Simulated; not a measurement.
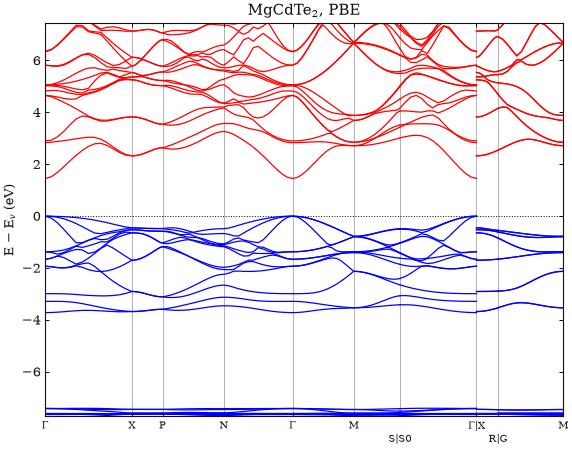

Band structure. Energies are counted from the top of the valence band.

System: MgCdTe2, space group I-42d, 8 atoms in the cell.

DFT PBE, scalar-relativistic, plane waves, PAW, no spin polarisation, 6×6×6 k mesh.

### Metal, semiconductor or insulator, and what is the gap?

The material is gapped. The gap along this path is 1.45 eV and direct: both edges lie at Γ.

### How many bands meet at the valence-band top?

The top valence level at Γ is a single band, not degenerate (spin aside). The next level lies only 0.01 eV lower.

### What are the direct gaps at Γ, M and P?

The direct gaps are 1.45 eV at Γ, 3.49 eV at M and 3.11 eV at P.

### How much do the top valence band and the lowest conduction band disperse along the path?

The top valence band spans 0.8 eV and the lowest conduction band 1.8 eV.

Spin-orbit coupling is left out, which matters for Te.

Timing: a run of the PBE single point behind this (8 atoms in its input) took 6.2 min (wall time) on one thread of Intel Xeon Platinum 8375C (Ice Lake), with a peak memory of 1.8 GiB. The host was shared with other jobs. The program was a development build.
